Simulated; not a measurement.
# Geometry relaxation, with input and output: TaRu

- system: TaRu (2 atoms in the cell)
- method: DFT LDA, scalar-relativistic, plane waves, PAW, no spin polarisation

The structure derives from an entry of the Crystallography Open Database. Figures and captions count atoms from 1; the log counts them from 0 in places.

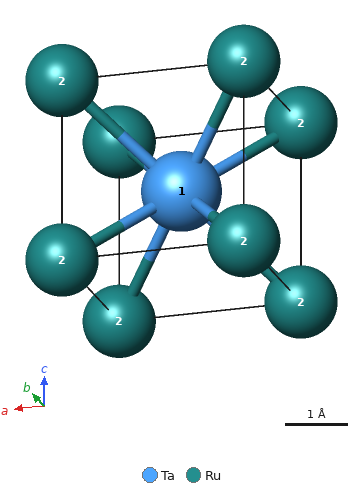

The starting structure (ball-and-stick view of the cell of the calculation, seen at an oblique angle; atoms are numbered from 1 in the order of the input).

Summary

```csv
quantity,value
outcome,converged
space group (tolerance 0.01 Å),Pm-3m (221)
electrons treated,29
free energy,−15441.4002 eV
Fermi energy,22.414 eV
gap on the k-point mesh,none (metallic)
pressure,0.00 GPa
final volume,30.32 Å³
largest force (length of the vector) at the end,under 0.001 eV/Å
final cell,"a = 3.118 Å, b = 3.118 Å, c = 3.118 Å, α = 90.00°, β = 90.00°, γ = 90.00°"
hardware,"1 thread of an x86-64 CPU, shared host"
wall time,22 s
peak memory,0.49 GiB
```

Spin–orbit coupling is left out, which matters for Ta.

The input
```yaml
crystal:
  lattice:
    - [3.1194155769, 0.0, 0.0]
    - [0.0, 3.1194155769, 0.0]
    - [0.0, 0.0, 3.1194155769]
  atoms:
    - { symbol: Ta, position: [0.5, 0.5, 0.5] }
    - { symbol: Ru, position: [0.0, 0.0, 0.0] }
basis:
  ecutwfc: 420
kpoints:
  mp_grid: { grid: [14, 14, 14] }
hamiltonian:
  xc: lda
scf:
  occupations: { method: gaussian, width: 0.1 }
output:
  forces: true
  stress: true
  eigenvalues: true
  write_density: true
  write_potential: true
  elf: true
  volumetric_format: npy
relax:
  adjacent_minimum: "off"
  f_tol: 0.005
  max_steps: 80
  cell: { stress_tol: 0.05 }
```

Command:
```bash
dft run input.yaml --threads 1 --pin off --max-ram 2560MiB --backend cpu --events-out ev --progress --plain --runs-dir out
```

What the program printed
```
Engine: dft, x86_64-unknown-linux-gnu
Pseudopotentials: kind: paw
Pseudopotential: Ta, paw, valence charge 13, recommended cutoff 420 eV (normal), Ta.paw
Pseudopotential: Ru, paw, valence charge 16, recommended cutoff 420 eV (normal), Ru.paw
Functional definition: SPW92
  exchange = slater_x
  correlation = pw_c
Crystal: 2 atoms, lattice volume = 30.354 Å³
Basis set: ecut = 420 eV, 619 PW (Γ)
Bands: 19, of which v1, the nominal top of the filled ones, is band 15 counted from 1 (14 counted from 0)
Symmetry: 48 space group operations
Space group: Pm-3m (ITA 221), of the structure as read, at distance tolerance 3.1e-5 Å
k-points: 120 of 2744
Non-local potential: Ta, projectors of the file, l = 0: 3, l = 1: 2, l = 2: 2, l = 3: 1
Non-local potential: Ru, projectors of the file, l = 0: 3, l = 1: 2, l = 2: 2, l = 3: 1
PAW form: soft (Blöchl's): semilocal exchange-correlation on the pseudo side does not see the compensation charge
PAW frozen core: Ta, regenerated for the run's functional, and the local potential with it (the file was generated under x = pbe(κ = 0.804, μ = 0.2195149727645171), c = pbe(β = 0.06672455060314922))
PAW frozen core: Ru, regenerated for the run's functional, and the local potential with it (the file was generated under x = pbe(κ = 0.804, μ = 0.2195149727645171), c = pbe(β = 0.06672455060314922))
PAW one-centre angular grid: Ta, 590 points (default); XC on 64 Gauss nodes
PAW one-centre angular grid: Ru, 590 points (default); XC on 64 Gauss nodes
Initial density: superposition of atomic densities (neutral atoms: chi_scale 0, normalization atom), corrected by the library's trained network
Initial wavefunctions: pseudopotential atomic-orbital guess
Functional: x = slater, c = lda
SCF iter   1: F=—  HF=-15441.410951 eV  |F-HF|=—  |Δ(HF+E_count)|=         —  Δρ=1.56e-2  dr2=1.17e-1  ethr=1.77e-3  ⟨swp⟩=5.1  Hψ=9844  notcnv=0
preconditioner: auto → none  [metal: Δε(μ)=0.024 eV  Ē_g=5.775 eV  σ=0.100 eV  W_gap=0.13  n_scr=6 (ndim 8)  ℏωp=24.3 eV  f_vac=0.000  D(μ)=3.36/eV (n_scr^D=32)  sad-step TF]
SCF iter   2: F=—  HF=-15441.406440 eV  |F-HF|=—  |Δ(HF+E_count)|=   4.51e-3  Δρ=1.07e-2  dr2=6.19e-2  ethr=4.03e-4  ⟨swp⟩=1.0  Hψ=3241  notcnv=0
SCF iter   3: F=—  HF=-15441.400522 eV  |F-HF|=—  |Δ(HF+E_count)|=   5.92e-3  Δρ=2.43e-3  dr2=2.17e-3  ethr=2.13e-4  ⟨swp⟩=1.1  Hψ=2278  notcnv=0  defer=4
SCF iter   4: F=—  HF=-15441.400186 eV  |F-HF|=—  |Δ(HF+E_count)|=   3.36e-4  Δρ=5.24e-4  dr2=3.02e-5  ethr=7.50e-6  ⟨swp⟩=2.3  Hψ=3727  notcnv=0  defer=4
SCF iter   5: F=—  HF=-15441.400182 eV  |F-HF|=—  |Δ(HF+E_count)|=   4.03e-6  Δρ=5.59e-5  dr2=1.21e-6  ethr=1.04e-7  ⟨swp⟩=2.8  Hψ=4113  notcnv=0  defer=4
SCF iter   6: F=-15441.400182 eV  HF=-15441.400182 eV  |F-HF|=3.75e-9  |Δ(HF+E_count)|=   1.29e-7  Δρ=4.54e-6  dr2=5.22e-9  ethr=3.45e-10  ⟨swp⟩=9.5  Hψ=15357  notcnv=0
SCF 1 converged in 6 iterations: F = -15441.400182 eV  dr2 = 5.22e-9
  greatest PAW one-centre occupation: 1.000 electrons in one spin orbital (limit 2), on the Ta atom at site 0 (counted from 0), in its partial waves of l = 0
relax step   1: F+E_penalty+E_count = -15441.40018230 eV  Δ(F+E_penalty+E_count) = +0.000e0 eV  max|allowed force component| = 1.210e-29 eV/Å  Δτ_max = 0.0000 Å  P = -0.331 GPa  Ω = 30.354 Å³  (6 SCF iters, dr2 threshold 1.00e-7 eV, accepted)
Crystal: 2 atoms, lattice volume = 30.251 Å³
Initial density: handed on by an earlier stage of this run
Initial wavefunctions: those handed on with the density
iter 1 solved again at ethr=2.80e-6 eV; its pass at ethr=3.10e-3 eV (dr2=8.11e-4 eV) is discarded
SCF iter   1: F=—  HF=-15441.400192 eV  |F-HF|=—  |Δ(HF+E_count)|=         —  Δρ=1.22e-3  dr2=8.14e-4  ethr=2.80e-6  ⟨swp⟩=2.0  Hψ=9834  notcnv=0
preconditioner: auto → none  [metal: Δε(μ)=0.002 eV  Ē_g=5.822 eV  σ=0.100 eV  W_gap=0.01  n_scr=6 (ndim 8)  ℏωp=24.3 eV  f_vac=0.000  D(μ)=3.30/eV (n_scr^D=32)]
SCF iter   2: F=—  HF=-15441.400125 eV  |F-HF|=—  |Δ(HF+E_count)|=   6.73e-5  Δρ=4.53e-4  dr2=1.24e-4  ethr=2.80e-6  ⟨swp⟩=1.0  Hψ=2280  notcnv=0
SCF iter   3: F=—  HF=-15441.400110 eV  |F-HF|=—  |Δ(HF+E_count)|=   1.52e-5  Δρ=1.01e-4  dr2=4.22e-6  ethr=4.29e-7  ⟨swp⟩=1.0  Hψ=2282  notcnv=0
iter 4 did not close the SCF: its close was put off for the readings that it lacked (scf_convergence_deferred on its scf_iter line)
SCF iter   4: F=-15441.400109 eV  HF=-15441.400109 eV  |F-HF|=1.37e-8  |Δ(HF+E_count)|=   3.48e-7  Δρ=2.04e-5  dr2=4.02e-8  ethr=1.46e-8  ⟨swp⟩=1.6  Hψ=2464  notcnv=0
iter 5 did not close the SCF: its close was put off for the readings that it lacked (scf_convergence_deferred on its scf_iter line)
SCF iter   5: F=-15441.400109 eV  HF=-15441.400109 eV  |F-HF|=9.06e-10  |Δ(HF+E_count)|=   2.57e-9  Δρ=2.04e-6  dr2=1.09e-9  ethr=1.39e-10  ⟨swp⟩=2.0  Hψ=4046  notcnv=0
SCF iter   6: F=-15441.400109 eV  HF=-15441.400109 eV  |F-HF|=1.27e-11  |Δ(HF+E_count)|=  2.95e-10  Δρ=3.54e-7  dr2=1.81e-11  ethr=3.77e-12  ⟨swp⟩=4.7  Hψ=11820  notcnv=0
SCF 2 converged in 6 iterations: F = -15441.400109 eV  dr2 = 1.81e-11
relax step   2: F+E_penalty+E_count = -15441.40010928 eV  Δ(F+E_penalty+E_count) = +7.302e-5 eV  max|allowed force component| = 2.432e-30 eV/Å  Δτ_max = 0.0000 Å  P = +0.641 GPa  Ω = 30.251 Å³  energy of the carried Pulay correction = +2.589e-5 eV  (6 SCF iters, dr2 threshold 2.00e-7 eV, rejected (line search))
Crystal: 2 atoms, lattice volume = 30.319 Å³
iter 1 solved again at ethr=1.20e-6 eV; its pass at ethr=3.10e-3 eV (dr2=3.48e-4 eV) is discarded
SCF iter   1: F=—  HF=-15441.400262 eV  |F-HF|=—  |Δ(HF+E_count)|=         —  Δρ=7.99e-4  dr2=3.53e-4  ethr=1.20e-6  ⟨swp⟩=2.0  Hψ=9825  notcnv=0
preconditioner: auto → none  [metal: Δε(μ)=0.006 eV  Ē_g=5.811 eV  σ=0.100 eV  W_gap=0.03  n_scr=6 (ndim 8)  ℏωp=24.3 eV  f_vac=0.000  D(μ)=3.28/eV (n_scr^D=32)]
SCF iter   2: F=—  HF=-15441.400234 eV  |F-HF|=—  |Δ(HF+E_count)|=   2.85e-5  Δρ=2.96e-4  dr2=5.34e-5  ethr=1.20e-6  ⟨swp⟩=1.0  Hψ=2280  notcnv=0
SCF iter   3: F=—  HF=-15441.400227 eV  |F-HF|=—  |Δ(HF+E_count)|=   7.11e-6  Δρ=6.56e-5  dr2=1.78e-6  ethr=1.84e-7  ⟨swp⟩=1.0  Hψ=2282  notcnv=0
SCF iter   4: F=—  HF=-15441.400228 eV  |F-HF|=—  |Δ(HF+E_count)|=   8.57e-7  Δρ=1.36e-5  dr2=1.75e-8  ethr=6.15e-9  ⟨swp⟩=1.7  Hψ=2468  notcnv=0
SCF iter   5: F=—  HF=-15441.400228 eV  |F-HF|=—  |Δ(HF+E_count)|=  8.73e-10  Δρ=1.32e-6  dr2=4.24e-10  ethr=6.04e-11  ⟨swp⟩=2.0  Hψ=4034  notcnv=0
SCF iter   6: F=-15441.400228 eV  HF=-15441.400228 eV  |F-HF|=9.09e-12  |Δ(HF+E_count)|=  1.16e-10  Δρ=2.35e-7  dr2=7.88e-12  ethr=1.00e-12  ⟨swp⟩=6.0  Hψ=10588  notcnv=0
SCF 3 converged in 6 iterations: F = -15441.400228 eV  dr2 = 7.88e-12
relax step   3: F+E_penalty+E_count = -15441.40022773 eV  Δ(F+E_penalty+E_count) = -4.543e-5 eV  max|allowed force component| = 1.841e-30 eV/Å  Δτ_max = 0.0000 Å  P = -0.001 GPa  Ω = 30.319 Å³  energy of the carried Pulay correction = +8.831e-6 eV  (6 SCF iters, accepted)
Initial wavefunctions: pseudopotential atomic-orbital guess (no wavefunctions were taken with the density)
iter 1 solved again at ethr=2.69e-8 eV; its pass at ethr=3.10e-3 eV (dr2=7.81e-6 eV) is discarded
SCF iter   1: F=—  HF=-15441.400220 eV  |F-HF|=—  |Δ(HF+E_count)|=         —  Δρ=1.49e-6  dr2=5.09e-10  ethr=2.69e-8  ⟨swp⟩=3.1  Hψ=16522  notcnv=0
eigensolver tolerance schedule: the retry pair's looser diagonalisation over-reported the residual by 15343.10 of it (diagonalisation noise at 0.15 of the residual, at the tolerance the schedule requests for it); recorded, not acted on — ethr = c·dr2/N_el stays at c = 1.0e-1
preconditioner: auto → none  [metal: Δε(μ)=0.009 eV  Ē_g=5.809 eV  σ=0.100 eV  W_gap=0.05  n_scr=6 (ndim 8)  ℏωp=24.3 eV  f_vac=0.000  D(μ)=3.29/eV (n_scr^D=32)]
SCF iter   2: F=—  HF=-15441.400220 eV  |F-HF|=—  |Δ(HF+E_count)|=   2.13e-7  Δρ=8.98e-7  dr2=1.19e-10  ethr=1.76e-12  ⟨swp⟩=3.0  Hψ=5746  notcnv=0
SCF iter   3: F=—  HF=-15441.400220 eV  |F-HF|=—  |Δ(HF+E_count)|=  1.27e-11  Δρ=5.49e-7  dr2=3.23e-11  ethr=1.00e-12  ⟨swp⟩=1.0  Hψ=2280  notcnv=0
iter 4 did not close the SCF: its close was put off for the readings that it lacked (scf_convergence_deferred on its scf_iter line)
SCF iter   4: F=-15441.400220 eV  HF=-15441.400220 eV  |F-HF|=3.64e-12  |Δ(HF+E_count)|=  1.82e-12  Δρ=1.08e-7  dr2=2.97e-12  ethr=1.00e-12  ⟨swp⟩=1.0  Hψ=2280  notcnv=0
iter 5 did not close the SCF: its close was put off for the readings that it lacked (scf_convergence_deferred on its scf_iter line)
SCF iter   5: F=-15441.400220 eV  HF=-15441.400220 eV  |F-HF|=5.46e-12  |Δ(HF+E_count)|=  5.46e-12  Δρ=6.44e-8  dr2=1.11e-12  ethr=1.00e-12  ⟨swp⟩=1.0  Hψ=2280  notcnv=0
iter 6 did not close the SCF: its close was put off for the readings that it lacked (scf_convergence_deferred on its scf_iter line)
SCF iter   6: F=-15441.400220 eV  HF=-15441.400220 eV  |F-HF|=7.28e-12  |Δ(HF+E_count)|=  1.82e-12  Δρ=1.70e-8  dr2=1.07e-13  ethr=1.00e-12  ⟨swp⟩=1.0  Hψ=2280  notcnv=0
iter 7 did not close the SCF: its close was put off for the readings that it lacked (scf_convergence_deferred on its scf_iter line)
SCF iter   7: F=-15441.400220 eV  HF=-15441.400220 eV  |F-HF|=7.28e-12  |Δ(HF+E_count)|=  3.64e-12  Δρ=1.06e-8  dr2=3.99e-14  ethr=1.00e-12  ⟨swp⟩=1.0  Hψ=2280  notcnv=0
SCF iter   8: F=-15441.400220 eV  HF=-15441.400220 eV  |F-HF|=0.00e0  |Δ(HF+E_count)|=  1.82e-12  Δρ=5.11e-9  dr2=9.01e-15  ethr=1.00e-12  ⟨swp⟩=2.0  Hψ=6765  notcnv=0
SCF 4 converged in 8 iterations: F = -15441.400220 eV  dr2 = 9.01e-15
relax step   4: F+E_penalty+E_count = -15441.40022002 eV  Δ(F+E_penalty+E_count) = +7.715e-6 eV  max|allowed force component| = 1.775e-30 eV/Å  Δτ_max = 0.0000 Å  P = -0.001 GPa  Ω = 30.319 Å³  stress off target by 1.43e-3 GPa  SCF on the basis re-selected at this cell (its energy is not comparable with the rows above)  (8 SCF iters)
```

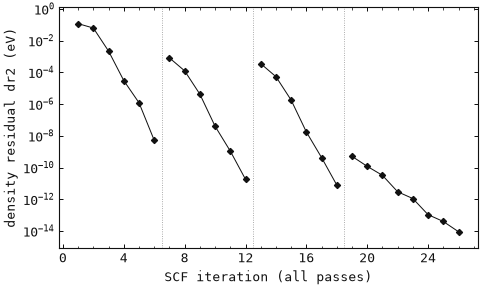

Convergence of the self-consistent field: density residual dr2 against the SCF iteration. The dotted lines part the SCF passes of the relaxation: geometry steps, rejected trials and re-solves on a re-selected basis. The passes take 6, 6, 6 and 8 iterations.

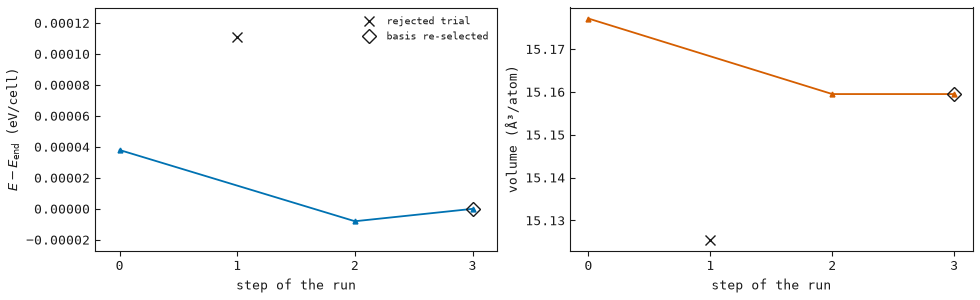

Progress of the relaxation, step by step (the first geometry is step 0 here and step 1 in the log). Over 2 geometry steps the energy falls by next to nothing (0.0 meV per cell of the calculation). All forces vanish by symmetry, so only the cell relaxes. Pressure: −0.33 GPa at the start and 0.00 GPa at the end. The line search rejected the trial step at point 1 (counted from 0) and went back. The atoms keep their places relative to the cell (all moves are under 0.005 Å). A last SCF at the same geometry on a re-selected plane-wave basis shifts the energy by +0.0 meV per cell of the calculation.

```
basis re-selected at this cell: Δ(F+E_penalty+E_count) = +7.715e-6 eV, ΔP = -0.000 GPa vs the last step (what re-selecting the basis moved, of the pressure what is left beyond the Pulay correction that the steps carried, after the strain that the cell walked since its last selection, with what the two solves' SCF thresholds leave and, on support functions, any second-order correction that the steps lacked; it is no measure of the basis error at this ecutwfc). This SCF's stress stands 1.43e-3 GPa from its target on what of the cell is left free (relax.cell.stress_tol is 5.00e-2 GPa) and its largest allowed force component is 1.77e-30 eV/Å (relax.f_tol is 5.00e-3 eV/Å): within both
SCF converged after 8 iterations
Free energy (F): -15441.400220 eV
Harris-Foulkes:  -15441.400220 eV  (|F-HF|=0.00e0)
Internal energy: -15441.383762 eV  (E = F + TS)
E sigma→0 (E₀):  -15441.391991 eV
Entropy (-TS):   -0.016458 eV (-8.229 meV/atom)
Fermi energy:    22.414352 eV
--- Per-component energies (eV) ---
  E_band       = -151.393108
  E_kinetic    = 884.216446
  E_local      = -1868.954586  (includes V_loc(G=0)·N_el)
  E_nonlocal   = 369.461007
  E_hartree    = 626.078354
  E_xc         = -407.712869
  E_vxc        = -444.708970  (∫ρ·V_xc dr)
  E_paw        = -11490.755676  (= ΣΔE_a)
  E_vpaw       = -343.563621  (= ΣTr[D̂ρ^β])
  E_aug_tail   = -0.000089  (compensation charges beyond the density's cutoff)
  E_ewald      = -3554.546937
  E_core_change = 0.830588  (= ΣΔE_core)
  E_smearing   = -0.016458  (= −TS)
  E_closure    = 0.000000  (closes the sum)
  Σ components = -15441.400220   (vs F -15441.400220, Δ=0.00e0)
--- Forces (eV/Å), atoms counted from 1 ---
  atom   1  Ta     0.00000000    -0.00000000     0.00000000
  atom   2  Ru     0.00000000     0.00000000    -0.00000000
  max |Σ_I F_I| component: 2.76e-30 eV/Å
--- Stress (GPa, compression-positive) ---
       -0.001433       0.000000      -0.000000
        0.000000      -0.001433      -0.000000
       -0.000000      -0.000000      -0.001433
  P = ⅓ Tr σ = -0.0014 GPa (-0.014 kbar)
--- Band table (eV; the first three rows and the last of 120) ---
  k-point 0: bands = ["-50.7149", "-46.0720", "-20.7602", "-20.7602", "-20.7602", "-12.4303", "-12.4303", "-12.4303", "13.2828", "16.0539", "16.0539", "19.8603", "19.8603", "19.8603", "23.4368", "23.4368", "26.7428", "26.7428", "26.7428"]
  k-point 1: bands = ["-50.7143", "-46.0715", "-20.7660", "-20.7590", "-20.7590", "-12.4514", "-12.4305", "-12.4305", "13.4043", "16.1137", "16.1506", "19.8500", "19.8500", "19.9007", "23.2906", "23.4890", "26.3093", "26.3093", "26.6538"]
  k-point 2: bands = ["-50.7125", "-46.0700", "-20.7820", "-20.7557", "-20.7557", "-12.5100", "-12.4312", "-12.4312", "13.7590", "16.2919", "16.4248", "19.8260", "19.8260", "20.0188", "22.8790", "23.6316", "25.4110", "25.4110", "26.4024"]
  k-point 119: bands = ["-50.6836", "-46.0267", "-20.8557", "-20.8557", "-20.8557", "-12.7683", "-12.7683", "-12.7683", "18.4917", "18.4917", "18.4917", "19.2591", "19.2591", "19.2591", "22.1185", "22.1185", "26.9244", "26.9244", "29.7209"]
--- Relaxed structure (3 steps of the walk, 2 accepted, 1 SCFs on fresh bases) ---
  F+E_penalty+E_count = -15441.40022002 eV   max|allowed force component| = 1.775e-30 eV/Å   (the final SCF, on the basis selected at the relaxed cell)
  cell:  # Å, volume = 30.3190 Å³
    - [3.118207809721908, 9.62964972193618e-35, 0.0]
    - [6.419766481290786e-35, 3.118207809721908, 0.0]
    - [-1.6049416203226965e-35, 0.0, 3.118207809721908]
  atoms:
    - { symbol: Ta, position: [0.5, 0.5, 0.5] }
    - { symbol: Ru, position: [5.849196205002572e-49, -3.655747628126608e-49, -2.924598102501286e-49] }
```

Trajectory as extended XYZ (Å, eV, eV/Å), 4 frames, from step=1 to step=4
```
2
Lattice="3.1194 0.0000 0.0000 0.0000 3.1194 0.0000 0.0000 0.0000 3.1194" Properties=species:S:1:pos:R:3:forces:R:3 step=1 energy=-15441.40018 pressure_GPa=-0.33
Ta    1.5597    1.5597    1.5597    0.0000   0.0000   0.0000
Ru    0.0000    0.0000    0.0000    0.0000   0.0000   0.0000
2
Lattice="3.1159 0.0000 0.0000 0.0000 3.1159 0.0000 0.0000 0.0000 3.1159" Properties=species:S:1:pos:R:3:forces:R:3 step=2 energy=-15441.40011 pressure_GPa=0.64 accepted=F
Ta    1.5579    1.5579    1.5579    0.0000   0.0000   0.0000
Ru    0.0000    0.0000    0.0000    0.0000   0.0000   0.0000
2
Lattice="3.1182 0.0000 0.0000 0.0000 3.1182 0.0000 0.0000 0.0000 3.1182" Properties=species:S:1:pos:R:3:forces:R:3 step=3 energy=-15441.40023 pressure_GPa=-0.00
Ta    1.5591    1.5591    1.5591    0.0000   0.0000   0.0000
Ru    0.0000    0.0000    0.0000    0.0000   0.0000   0.0000
2
Lattice="3.1182 0.0000 0.0000 0.0000 3.1182 0.0000 0.0000 0.0000 3.1182" Properties=species:S:1:pos:R:3:forces:R:3 step=4 energy=-15441.40022 pressure_GPa=-0.00
Ta    1.5591    1.5591    1.5591    0.0000   0.0000   0.0000
Ru    0.0000    0.0000    0.0000    0.0000   0.0000   0.0000
```

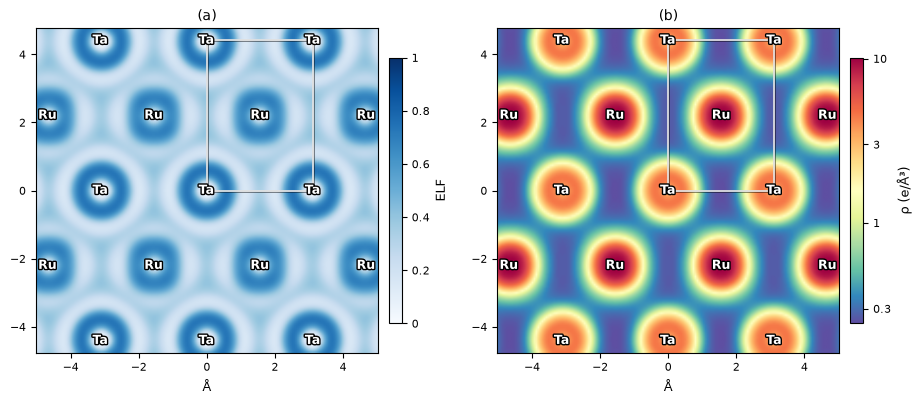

(a) electron localisation function; (b) valence charge density (pseudo) on the (101̄) plane of the conventional cell. The plane passes through Ta and Ru nuclei. Ta–Ru (2.70 Å): ρ is about 0.38 e/Å³ halfway; the ELF is about 0.30 at the midpoint; no localised pair between them. Away from the nuclei the density in this plane falls to 0.24 e/Å³ at its lowest. The strong features right at Ta and Ru lie inside the PAW spheres (semicore, d or f shells) and say nothing about bonding. Core electrons are frozen (PAW), so the fields are smoothed inside the atomic spheres.

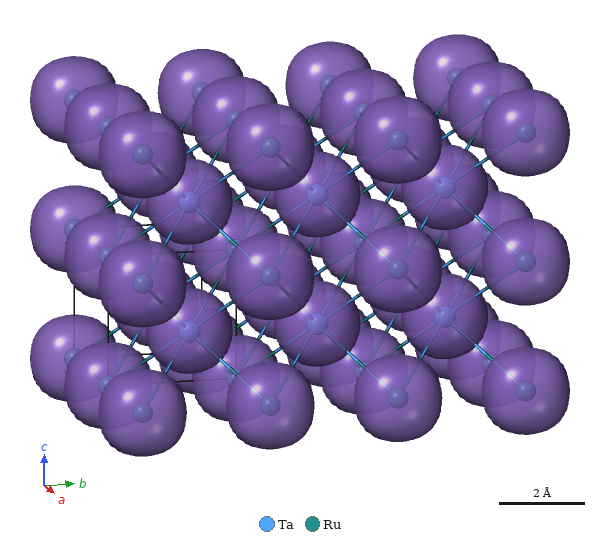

Isosurface of the valence pseudo-density at 0.6 e/Å³ (purple), seen slightly off an axis. Sticks mark near contacts. The outline is the cell set on symmetry axes. At this value the density breaks into separate islands; it holds about 75 % of the electrons treated as valence (semicore included). It is pinched off along the Ta–Ru (2.70 Å) contacts. On the grid the lowest density along these lines, outside the cores, is 0.38 e/Å³ (Ta–Ru, 2.70 Å).
